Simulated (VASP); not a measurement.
**Energy of TlBr along an even scaling of the cell**

System: TlBr (Fm-3m, 2 atoms in the cell).
Method: Kohn-Sham DFT of a periodic cell, PBE, VASP PAW PBE potentials, recommended, no spin polarisation (VASP 6.6.1).

The 7 runs differ only in the geometry, by an even scaling of the cell at fixed fractional positions. The structure derives from a Materials Project entry.

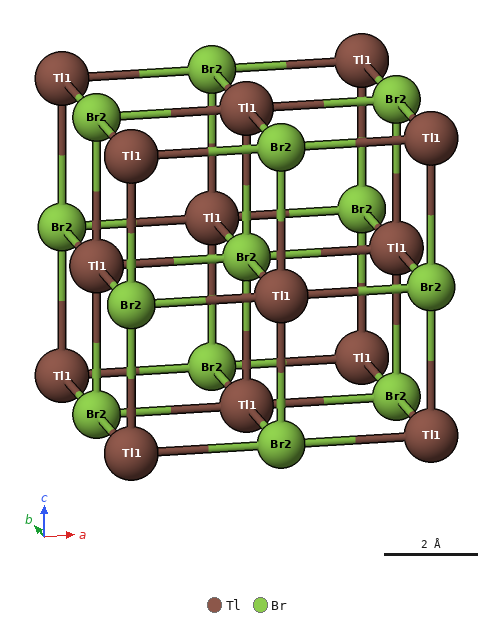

Figure 1. The structure of run 4 (ball-and-stick view of the cell 4 times as large as that of the calculation, set on its symmetry axes, seen slightly off an axis; atoms are numbered from 1 in the order of the input).

### INCAR of run 4
```
SYSTEM = TlBr
ALGO     = Normal         ! electronic algorithm
EDIFF    = 1E-7           ! SCF threshold, eV
ENCUT    = 520            ! plane-wave cutoff, eV
GGA      = PE             ! functional
ISIF     = 2              ! what is computed and relaxed
ISMEAR   = -1             ! smearing method
LASPH    = .True.         ! aspherical terms in the spheres
LCHARG   = .False.        ! write CHGCAR
LREAL    = .False.        ! projectors in reciprocal space
LWAVE    = .False.        ! write WAVECAR
NBANDS   = 17             ! bands
NELM     = 100            ! most SCF steps
PREC     = Accurate       ! precision mode
SIGMA    = 0.05           ! smearing width, eV
```

### KPOINTS of run 4
```
k-points
0
Gamma
  7 7 7
  0 0 0
```

### POSCAR of run 4
```
TlBr
1.0
    0.0000000000      3.3420417635      3.3420417635
    3.3420417635      0.0000000000      3.3420417635
    3.3420417635      3.3420417635      0.0000000000
Tl Br
1 1
Direct
    0.0000000000      0.0000000000      0.0000000000
    0.5000000000      0.5000000000      0.5000000000
```

Command:
```bash
cat potpaw_PBE.64/Tl_d/POTCAR potpaw_PBE.64/Br/POTCAR > POTCAR
mpirun -np 1 vasp_std > vasp.out
```

Run 5 has the same physical settings and fractional positions; its lattice vectors (Å) are:
```
   0.000000    3.364175    3.364175
   3.364175    0.000000    3.364175
   3.364175    3.364175    0.000000
```

### Results, with one run withheld

```csv
run,volume per atom (Å³),"free energy per atom, from the lowest run given (meV)",pressure (GPa),gap on the mesh (eV)
1,35.088,22.66,2.09,2.25
2,35.835,14.00,1.57,2.32
3,36.582,7.64,1.10,2.38
4,37.328,3.33,0.69,2.44
5,38.075,?,?,?
6,38.821,0.00,−0.01,2.54
7,39.568,0.60,−0.31,2.59
```

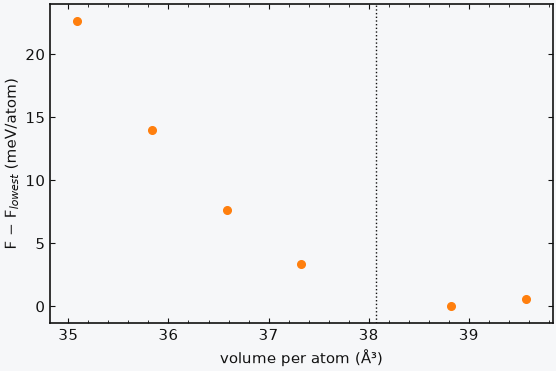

Figure 2. Free energy per atom of the runs given; the dotted line marks run 5.

What should run 5 give?

A cubic polynomial in V^(−2/3) (the Birch–Murnaghan form), fitted to the 6 runs given, misses them by under 0.01 meV per atom. With x = V^(−2/3) − 0.08982 Å⁻², it reads F = 4.1947 + 3163.1 x + 6.0361e+05 x² + 3.0336e+06 x³ (meV per atom). At run 5 it gives 0.85 meV per atom, and the run itself gives 0.85. The slope of the fit gives a pressure −dF/dV of 0.35 GPa there, and the run prints 0.32 GPa. The fit has its minimum at 38.871 Å³ per atom, where V d²F/dV² gives 16.1 GPa: the bulk modulus at this level, since symmetry fixes the shape and the positions. The gap on the mesh goes, without turning, from 2.25 eV in run 1 to 2.59 eV in run 7; run 5 has 2.49 eV. These are gaps of this functional on this mesh, which can miss the band edges; they aren't the measured gap.

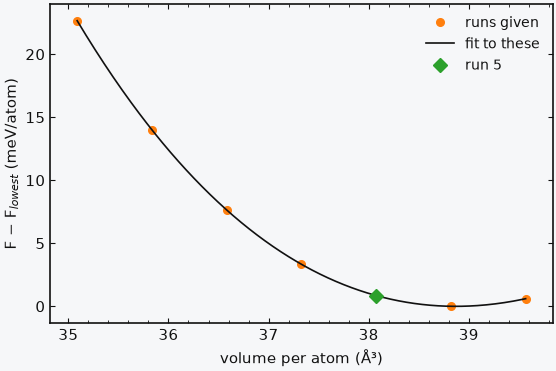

Figure 3. The fit and the withheld run.

### OSZICAR and lines of OUTCAR (run 5)
```
N       E                     dE             d eps       ncg     rms          rms(c)
DAV:   1     0.965341154913E+02    0.96534E+02   -0.95861E+03   688   0.100E+03
DAV:   2    -0.180334454752E+01   -0.98337E+02   -0.95715E+02   840   0.214E+02
DAV:   3    -0.585138945306E+01   -0.40480E+01   -0.40383E+01   745   0.383E+01
DAV:   4    -0.588066012391E+01   -0.29271E-01   -0.29268E-01   884   0.384E+00
DAV:   5    -0.588097680664E+01   -0.31668E-03   -0.31668E-03   849   0.381E-01    0.271E+00
DAV:   6    -0.564370185857E+01    0.23727E+00   -0.44280E-01   729   0.285E+00    0.153E+00
DAV:   7    -0.562924759265E+01    0.14454E-01   -0.14210E-01   743   0.144E+00    0.799E-01
DAV:   8    -0.563490489654E+01   -0.56573E-02   -0.18809E-02   750   0.852E-01    0.195E-01
DAV:   9    -0.563456829461E+01    0.33660E-03   -0.32223E-03   810   0.280E-01    0.666E-02
DAV:  10    -0.563486582340E+01   -0.29753E-03   -0.47451E-04   745   0.108E-01    0.263E-02
DAV:  11    -0.563488185369E+01   -0.16030E-04   -0.65317E-05   863   0.492E-02    0.624E-03
DAV:  12    -0.563488682522E+01   -0.49715E-05   -0.10389E-05   770   0.178E-02    0.250E-03
DAV:  13    -0.563488748476E+01   -0.65954E-06   -0.86120E-07   821   0.503E-03    0.114E-03
DAV:  14    -0.563488754134E+01   -0.56577E-07   -0.14007E-07   658   0.158E-03
   1 F= -.56348875E+01 E0= -.56348875E+01  d E =-.311346E-10
[... from OUTCAR:]
  free energy    TOTEN  =        -5.63488754 eV
  energy without entropy =       -5.63488754  energy(sigma->0) =       -5.63488754
 E-fermi :   2.0985     XC(G=0):  -7.9390     alpha+bet : -7.1905
  free  energy   TOTEN  =        -5.6348875413 eV
  energy  without entropy=       -5.6348875413  energy(sigma->0) =       -5.63488754
```

Notes: Spin–orbit coupling is left out, which matters for Tl.

Wall times with 2 atoms in the input: PBE single point, 13 s; PBE equation of state (6 runs), 16 to 20 s each. They ran on one MPI rank of Intel Xeon 6975P-C (Granite Rapids). Each time covers all that its run computed. The hosts were shared with other jobs, which can slow a run.
